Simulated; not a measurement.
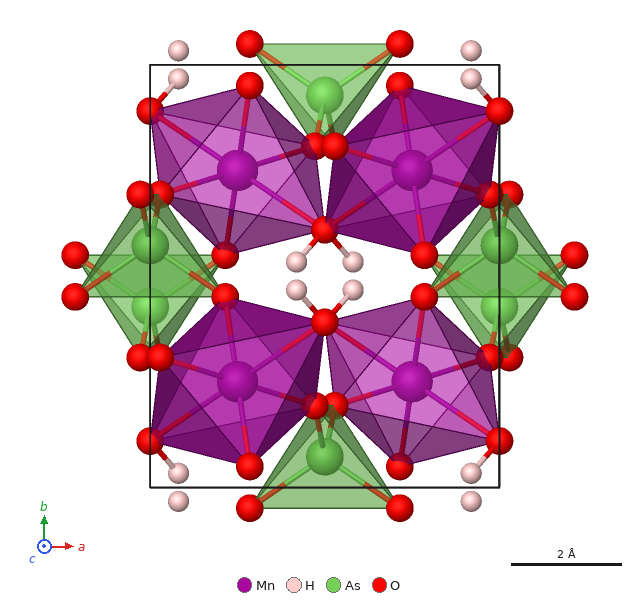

The image is a polyhedral drawing of a crystal, viewed along the c axis. The conventional unit cell is outlined; an atom on or near a face, edge or corner is repeated at each equivalent position. A few atoms beyond the faces are included.

The box has a = 6.871 Å, b = 7.696 Å, c = 7.312 Å, α = 90.00°, β = 112.22°, γ = 90.00°.

The composition is MnAsH2O5.

**Which Bravais lattice does it have?**

Base-centred monoclinic.

**What does the coordination shell of As look like?**

Each As has four O in a tetrahedral arrangement at about 1.6 Å.

**How many neighbours does Mn have, and of what kind?**

Six O in a distorted octahedral arrangement at about 1.9 to 2.3 Å.

**In how many dimensions do the bonds extend?**

The bonds build a three-dimensional framework.

**What shapes are drawn, and how do they link up?**

The polyhedra are AsO4 tetrahedra and MnO6 octahedra; they share corners.

Origin of the cell: a structure based on an entry of the Crystallography Open Database. Earlier steps of the study may have refined or changed the cell and positions. A calculation with the program used it as input.

At this level of theory the cell isn't at rest (compressed, at 17 GPa and force components up to 1.4 eV/Å), so its distances can differ from those at equilibrium, the more so the softer the solid.

The PBE+U+D3(BJ) single point behind this (18 atoms in its input) took 27 s of wall time on 4 threads of Arm Neoverse V1, with a peak memory of 1.1 GiB. Launch command: `dft run input.yaml --threads 4 --pin off --max-ram 9216MiB --backend cpu --events-out ev --progress --plain --runs-dir out`. The host was shared, and the program was a development build.
